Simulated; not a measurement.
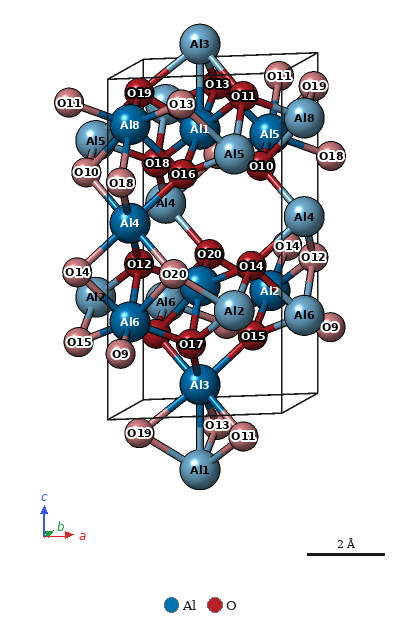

Figure 1. The structure (ball-and-stick view of the reduced cell, seen slightly off an axis; neighbours outside the cell are drawn fainter; atoms are numbered from 1 in the order of the input). An atom can appear more than once, as a periodic image.

## Run report: Al₂O₃, single-point calculation

System: Al₂O₃ (P3, 20 atoms in the cell).
Method: DFT r2SCAN, scalar-relativistic, plane waves, PAW, no spin polarisation.

The structure derives from a Materials Project entry. It belongs to a series of runs on one base structure; here: the crystal above the cut slid by 0.6667 of the vector 1 a1 + 1 a2 (8.317 Å). Figures and captions count atoms from 1; the log counts them from 0 in places.

### The program's output
```
Engine: dft, x86_64-unknown-linux-gnu
Pseudopotentials: kind: paw
Pseudopotential: Al, paw, valence charge 3, recommended cutoff 500 eV (meta_gga), Al.paw
Pseudopotential: O, paw, valence charge 6, recommended cutoff 500 eV (meta_gga), O.paw
Functional definition: r2SCAN
  parameter k0 = 0.174
  parameter k1 = 0.065
  parameter a1 = 4.9479
  exchange = r2scan_x(k0 = k0, k1 = k1, a1 = a1)
  correlation = r2scan_c
Crystal: 20 atoms, lattice volume = 178.457 Å³
Basis set: ecut = 500 eV, 4551 PW (Γ), exchange–correlation on 144×144×360 points (64 copies of the dense FFT grid, shifted against one another)
Bands: 68, of which v1, the nominal top of the filled ones, is band 48 counted from 1 (47 counted from 0)
Symmetry: 1 space group operations
Space group: P1 (ITA 1), of the structure as read, at distance tolerance 5.6e-5 Å
k-points: 56 of 108 (time reversal used)
Non-local potential: Al, projectors of the file, l = 0: 2, l = 1: 2, l = 2: 1
Non-local potential: O, projectors of the file, l = 0: 2, l = 1: 2, l = 2: 1
PAW form: soft (Blöchl's): semilocal exchange-correlation on the pseudo side does not see the compensation charge
PAW frozen core: Al, regenerated for the run's functional (the file was generated under x = pbe(κ = 0.804, μ = 0.2195149727645171), c = pbe(β = 0.06672455060314922))
PAW frozen core: O, regenerated for the run's functional (the file was generated under x = pbe(κ = 0.804, μ = 0.2195149727645171), c = pbe(β = 0.06672455060314922))
PAW one-centre angular grid: Al, 302 points (default); XC on 160 Gauss nodes
PAW one-centre angular grid: O, 302 points (default); XC on 160 Gauss nodes
Initial density: superposition of atomic densities (neutral atoms: chi_scale 0, normalization atom), corrected by the library's trained network
Initial wavefunctions: pseudopotential atomic-orbital guess
Functional: x = r2scan, c = r2scan; τ floored in thin density (d = 2e-4 eV/Å³)
SCF iter   1: F=—  HF=-11176.415408 eV  |F-HF|=—  |Δ(HF+E_count)|=         —  Δρ=8.32e-3  dr2=1.26e-1  dr2_τ=1.25e0  ethr=1.77e-3  ⟨swp⟩=8.0  Hψ=20714  notcnv=0  defer=441
preconditioner: auto → Resta (q_TF=auto, 2.460 Å⁻¹)  ε∞=3.2  [insulator: Δε(μ)=6.321 eV  Ē_g=18.550 eV  σ=0.050 eV  W_gap=1.00  n_scr=36 (ndim 8)  ℏωp=27.2 eV  f_vac=0.004  D(μ)=0.00/eV (n_scr^D=0)  ε∞_Penn≈3.2]
SCF iter   2: F=—  HF=-11177.473535 eV  |F-HF|=—  |Δ(HF+E_count)|=    1.06e0  Δρ=5.90e-3  dr2=5.10e-2  dr2_τ=2.15e-3  ethr=1.31e-4  ⟨swp⟩=3.0  Hψ=7769  notcnv=0  defer=778
SCF iter   3: F=—  HF=-11177.466021 eV  |F-HF|=—  |Δ(HF+E_count)|=   7.51e-3  Δρ=1.98e-3  dr2=5.51e-3  dr2_τ=4.39e-4  ethr=5.32e-5  ⟨swp⟩=2.4  Hψ=5442  notcnv=0  defer=778
SCF iter   4: F=—  HF=-11177.465567 eV  |F-HF|=—  |Δ(HF+E_count)|=   4.54e-4  Δρ=7.64e-4  dr2=9.81e-4  dr2_τ=1.21e-4  ethr=5.74e-6  ⟨swp⟩=2.0  Hψ=5696  notcnv=0  defer=778
SCF iter   5: F=—  HF=-11177.465343 eV  |F-HF|=—  |Δ(HF+E_count)|=   2.25e-4  Δρ=2.58e-4  dr2=1.28e-4  dr2_τ=3.52e-6  ethr=1.02e-6  ⟨swp⟩=2.0  Hψ=4867  notcnv=0  defer=778
SCF iter   6: F=—  HF=-11177.465317 eV  |F-HF|=—  |Δ(HF+E_count)|=   2.59e-5  Δρ=7.32e-5  dr2=6.98e-6  dr2_τ=1.00e-6  ethr=1.34e-7  ⟨swp⟩=2.1  Hψ=5538  notcnv=0  defer=778
SCF iter   7: F=—  HF=-11177.465518 eV  |F-HF|=—  |Δ(HF+E_count)|=   2.01e-4  Δρ=1.75e-5  dr2=5.31e-7  dr2_τ=3.55e-8  ethr=7.27e-9  ⟨swp⟩=2.0  Hψ=5558  notcnv=0  defer=778
SCF iter   8: F=-11177.465518 eV  HF=-11177.465518 eV  |F-HF|=1.23e-8  |Δ(HF+E_count)|=   7.15e-8  Δρ=4.48e-6  dr2=2.74e-8  dr2_τ=4.22e-9  ethr=1.04e-10  ⟨swp⟩=22.2  Hψ=35582  notcnv=0
SCF 1 converged in 8 iterations: F = -11177.465518 eV  dr2 = 2.74e-8
  greatest PAW one-centre occupation: 0.869 electrons in one spin orbital (limit 2), on the O atom at site 12 (counted from 0), in its partial waves of l = 0
```

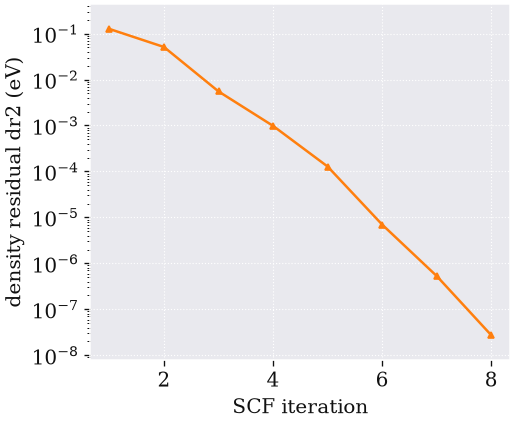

Figure 2. Convergence of the self-consistent field: density residual dr2 against the SCF iteration. The residual falls at every step.

```
SCF converged after 8 iterations
Free energy (F): -11177.465518 eV
Harris-Foulkes:  -11177.465518 eV  (|F-HF|=1.23e-8)
Internal energy: -11177.465518 eV  (E = F + TS)
E sigma→0 (E₀):  -11177.465518 eV
Fermi energy:    9.836534 eV
--- Per-component energies (eV) ---
  E_band       = 0.725146
  E_kinetic    = 2381.473241
  E_local      = -4278.643663  (includes V_loc(G=0)·N_el)
  E_nonlocal   = 636.810245
  E_hartree    = 1601.589877
  E_xc         = -1201.800782
  E_vxc        = -1557.401247  (∫ρ·V_xc dr)
  E_paw        = -5711.902291  (= ΣΔE_a)
  E_vpaw       = -479.812554  (= ΣTr[D̂ρ^β])
  E_aug_tail   = 0.012588  (compensation charges beyond the density's cutoff)
  E_vtau       = 95.102121  (kinetic-family band-sum trace: ∫τ·v_τ [+ j·A + Jᵃ·Aᵃ] dr)
  E_ewald      = -4604.140577
  E_core_change = -0.864155  (= ΣΔE_core)
  E_smearing   = -0.000000  (= −TS)
  E_closure    = -0.000000  (closes the sum)
  Σ components = -11177.465518   (vs F -11177.465518, Δ=0.00e0)
--- Forces (eV/Å), atoms counted from 1 ---
  atom   1  Al    -0.00086868    -0.00049022     5.46533597
  atom   2  Al     0.00001010    -0.00002428     0.10421295
  atom   3  Al    -0.00022004    -0.00013839    -2.95369182
  atom   4  Al     0.00000267    -0.00000006    -0.09870429
  atom   5  Al     0.00004073     0.00035009    -1.80174972
  atom   6  Al     0.00006508     0.00002601    -0.23271638
  atom   7  Al    -0.00002546     0.00002371    -0.05559224
  atom   8  Al     0.00040022    -0.00011355     0.31985338
  atom   9  O      0.13197588     0.23226470     0.08938680
  atom  10  O      0.23976231     0.11135542     0.06616870
  atom  11  O      2.63126109    -1.71469993    -0.45054355
  atom  12  O      0.01456874    -0.01472175     0.04616139
  atom  13  O     -2.80056595    -1.42054873    -0.45077278
  atom  14  O     -0.02000710    -0.00523024     0.04616885
  atom  15  O     -0.26734191    -0.00182655     0.08928821
  atom  16  O     -0.21654823     0.15194555     0.06612475
  atom  17  O      0.13511188    -0.23056221     0.08911807
  atom  18  O     -0.02322751    -0.26325455     0.06615014
  atom  19  O      0.17015693     3.13569484    -0.45038503
  atom  20  O      0.00542880     0.01993741     0.04617346
  max |Σ_I F_I| component: 2.04e-5 eV/Å
--- Stress (GPa, compression-positive) ---
       -2.554132      -0.000152       0.000203
       -0.000168      -2.552240       0.000425
        0.000149       0.000432       6.018930
  P = ⅓ Tr σ = 0.3042 GPa (3.042 kbar)
--- Band table (eV; the first three rows and the last of 56) ---
  k-point 0: bands = ["-13.5959", "-13.1849", "-11.8692", "-11.2402", "-11.0485", "-11.0485", "-10.9772", "-10.9772", "-10.8903", "-10.8902", "-10.8431", "-10.8426", "-0.0558", "0.4700", "1.0748", "1.3127", "1.3518", "1.3518", "1.5899", "1.7801", "1.7802", "2.1655", "2.1656", "2.4936", "2.4937", "2.7979", "3.0557", "3.3839", "3.7657", "4.0941", "4.2709", "4.3466", "4.3468", "4.8385", "4.8387", "5.2882", "5.2882", "5.6318", "5.6319", "5.7033", "5.7034", "6.0261", "6.0263", "6.4690", "6.4690", "6.5878", "6.5896", "6.5898", "13.0201", "15.0477", "15.6800", "16.1962", "17.3984", "18.3577", "18.8356", "18.8365", "18.9108", "19.1336", "19.8074", "19.8076", "19.8155", "20.0347", "20.3513", "20.3515", "20.4341", "20.4342", "20.7027", "20.8675"]
  k-point 1: bands = ["-13.5272", "-13.2983", "-11.7042", "-11.3644", "-11.0481", "-11.0470", "-10.9790", "-10.9761", "-10.8929", "-10.8896", "-10.8432", "-10.8417", "0.1517", "0.4648", "0.9806", "1.1486", "1.4849", "1.4918", "1.7328", "1.8051", "1.8276", "2.0239", "2.0378", "2.2289", "2.2955", "2.2991", "3.1855", "3.4597", "3.8064", "4.0723", "4.6284", "4.6365", "4.9593", "5.0620", "5.0921", "5.1656", "5.1915", "5.4798", "5.5150", "5.6549", "5.6707", "5.9700", "5.9761", "6.0906", "6.4565", "6.4670", "6.5498", "6.5576", "13.3937", "14.5342", "15.7454", "16.3312", "17.4422", "18.3376", "18.9306", "18.9853", "19.0013", "19.1161", "19.6442", "19.7994", "19.8275", "20.1012", "20.2936", "20.3472", "20.3909", "20.5070", "20.5343", "21.0058"]
  k-point 2: bands = ["-13.4508", "-13.0979", "-11.7821", "-11.3246", "-11.2620", "-11.2174", "-11.0969", "-11.0706", "-10.9044", "-10.8663", "-10.7584", "-10.7206", "0.0499", "0.4770", "0.7557", "1.0093", "1.3129", "1.4459", "1.5777", "1.7397", "2.1064", "2.2372", "2.4260", "2.5790", "2.6651", "2.8483", "3.5081", "3.7619", "3.9851", "4.0723", "4.2042", "4.4266", "4.5796", "4.8913", "5.0489", "5.0962", "5.2536", "5.3157", "5.4438", "5.5352", "5.6408", "5.8223", "5.8852", "6.1519", "6.3084", "6.4198", "6.5004", "6.5869", "13.6408", "15.2417", "16.0140", "16.6196", "17.2973", "18.0108", "18.4751", "18.6664", "18.8432", "18.9850", "19.3456", "19.5024", "19.5441", "19.7865", "19.9406", "20.3090", "20.4930", "20.6801", "20.8551", "20.9373"]
  k-point 55: bands = ["-12.6285", "-12.4648", "-12.3219", "-12.2071", "-11.4383", "-11.3096", "-11.2544", "-11.0409", "-10.9719", "-10.8309", "-10.8092", "-10.7086", "0.1437", "0.2384", "0.6507", "1.1094", "1.5933", "1.7197", "1.7680", "1.9030", "2.2558", "2.3350", "2.6549", "2.8474", "3.0734", "3.4765", "3.5500", "3.9005", "4.0339", "4.2151", "4.3295", "4.4042", "4.4662", "4.6821", "4.8798", "4.9670", "5.1491", "5.2737", "5.4102", "5.5342", "5.5874", "5.6998", "5.7467", "5.7901", "6.0356", "6.2321", "6.3680", "6.4120", "15.1502", "15.7428", "16.6175", "16.7217", "16.8994", "17.1535", "17.4954", "17.8453", "18.3452", "18.7212", "18.8759", "19.0013", "19.2583", "19.5305", "19.7647", "19.9415", "20.0239", "20.2043", "20.3913", "20.5399"]
```

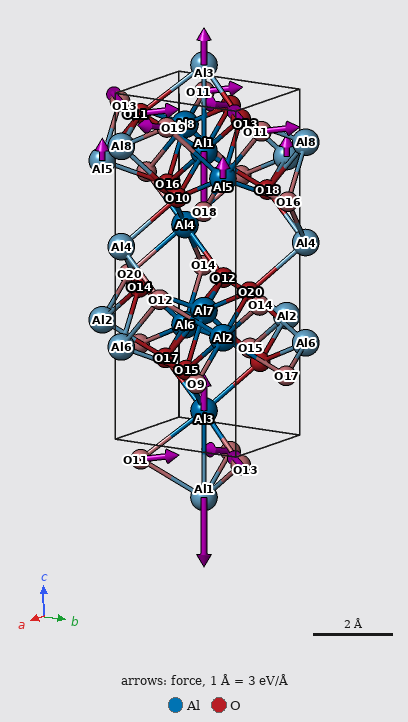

Figure 3. Forces on the atoms as pink arrows (ball-and-stick view of the reduced cell, seen slightly off an axis; neighbours outside the cell are drawn fainter; atoms are numbered from 1 in the order of the input); the smallest are left out. The largest act on Al1 (5.47 eV/Å); O11, O13, O19 (3.17 eV/Å); Al3 (2.95 eV/Å); Al5 (1.80 eV/Å). The geometry is not a stationary point of this energy.

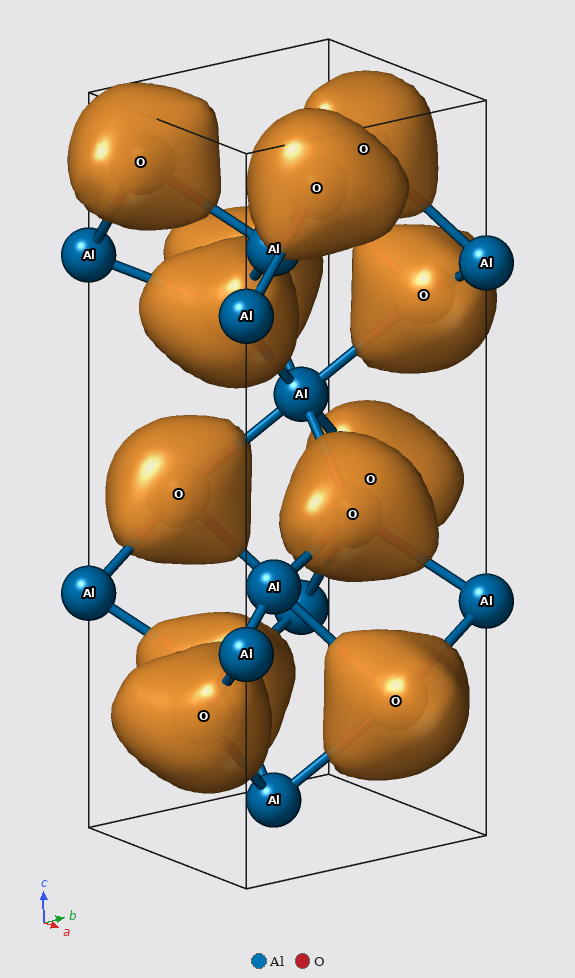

Figure 4. Isosurface of the electron localisation function at 0.7 (orange), seen slightly off an axis. Core shells and regions of very low density are left out. Sticks mark near contacts. The outline is the cell set on symmetry axes. Profiles from the grid: Al–O (1.83 Å): the ELF is about 0.85 at the midpoint. Al–Al (2.23 Å): the ELF is about 0.30 at the midpoint. The fields are those of the smooth PAW valence density.

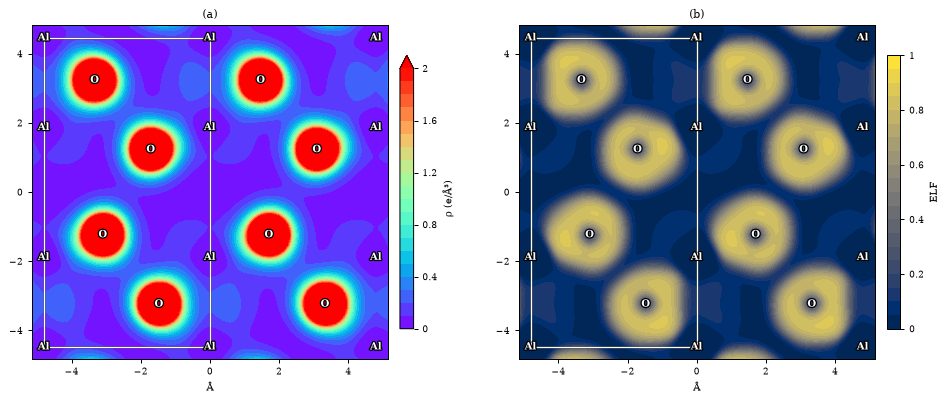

Figure 5. (a) valence charge density (pseudo); (b) ELF on the (100) plane of the conventional cell. Atoms in the plane: Al and O. Al–O (1.83 Å): the density is about 0.7 e/Å³ at the midpoint; the ELF is about 0.80 at the midpoint. Al–O (1.92 Å): ρ at the midpoint is about 0.56 e/Å³; the ELF is about 0.80 at the midpoint. Al–O (2.00 Å): ρ is about 0.5 e/Å³ halfway; the ELF is about 0.75 at the midpoint. Away from the nuclei the density in this plane falls to 0.03 e/Å³ at its lowest.

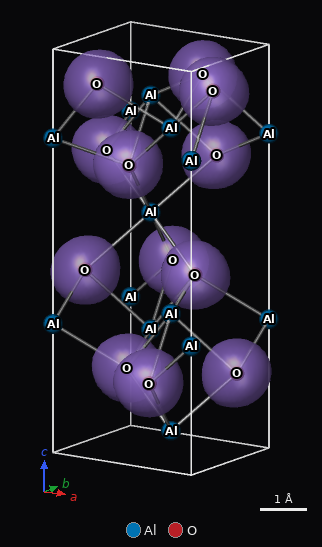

Figure 6. Isosurface of the valence electron density at 1 e/Å³ (purple), seen slightly off an axis. Sticks mark near contacts. The outline is the cell set on symmetry axes. At this value the density breaks into separate islands; it holds about 60 % of the electrons treated as valence. It is pinched off along the Al–O (1.83 Å), Al–Al (2.23 Å), Al–O (1.91 Å) and Al–O (2.00 Å) contacts. On the grid the lowest density along these lines, outside the cores, is 0.56 e/Å³ (Al–O, 1.83 Å), 0.25 e/Å³ (Al–Al, 2.23 Å), 0.46 e/Å³ (Al–O, 1.91 Å) and 0.37 e/Å³ (Al–O, 2.00 Å).

This output came from the following input.

### The input
```yaml
crystal:
  lattice:
    - [-4.8018463658, 0.0, 0.0]
    - [-2.4009231829, -4.1585209378, 0.0]
    - [-7.203009641, -4.1586595552, 8.9368949478]
  atoms:
    - { symbol: Al, position: [0.379227295, 0.379227295, 0.18115] }
    - { symbol: Al, position: [-0.454122705, -0.454122705, 0.68115] }
    - { symbol: Al, position: [-0.370797705, -0.370797705, 0.93115] }
    - { symbol: Al, position: [0.462552295, 0.462552295, 0.43115] }
    - { symbol: Al, position: [0.0060131345, 0.0060131345, 0.2210294979] }
    - { symbol: Al, position: [0.1726631345, 0.1726631345, 0.7210294979] }
    - { symbol: Al, position: [-0.0809085445, -0.0809085445, 0.6412705021] }
    - { symbol: Al, position: [0.7524414555, 0.7524414555, 0.1412705021] }
    - { symbol: O, position: [0.4664259296, 0.0793589222, 0.7934127572] }
    - { symbol: O, position: [0.2997759296, -0.0872910778, 0.2934127572] }
    - { symbol: O, position: [0.8457456678, 0.1700570546, 0.0688872428] }
    - { symbol: O, position: [0.0123956678, 0.3367070546, 0.5688872428] }
    - { symbol: O, position: [0.1700570546, 0.4586786604, 0.0688872428] }
    - { symbol: O, position: [0.3367070546, -0.3746713396, 0.5688872428] }
    - { symbol: O, position: [-0.2449524646, 0.4664259296, 0.7934127572] }
    - { symbol: O, position: [0.5883975354, 0.2997759296, 0.2934127572] }
    - { symbol: O, position: [0.0793589222, -0.2449524646, 0.7934127572] }
    - { symbol: O, position: [-0.0872910778, 0.5883975354, 0.2934127572] }
    - { symbol: O, position: [0.4586786604, 0.8457456678, 0.0688872428] }
    - { symbol: O, position: [-0.3746713396, 0.0123956678, 0.5688872428] }
basis:
  ecutwfc: 500
kpoints:
  mp_grid: { grid: [6, 6, 3] }
hamiltonian:
  xc: r2scan
scf:
  occupations: { method: gaussian, width: 0.05 }
output:
  forces: true
  stress: true
  eigenvalues: true
  write_density: true
  write_potential: true
  elf: true
  volumetric_format: npy
```

Run as:
```bash
dft run input.yaml --threads 2 --pin off --max-ram 5120MiB --backend cpu --events-out ev --progress --plain --runs-dir out
```

### Key numbers

| quantity | value |
| --- | --- |
| outcome | converged |
| space group (tolerance 0.01 Å) | P3 (143) |
| electrons treated | 96 |
| free energy | −11177.4655 eV |
| Fermi energy | 9.837 eV |
| gap on the k-point mesh | 6.37 eV |
| pressure | 0.30 GPa |
| largest force (length of the vector) | 5.465 eV/Å |
| hardware | 2 threads of Intel Xeon @ 2.90GHz (Ice Lake), 192 GiB of memory available, shared host |
| wall time | 68 s (CPU time 2.2 min) |
| peak memory | 1.2 GiB |
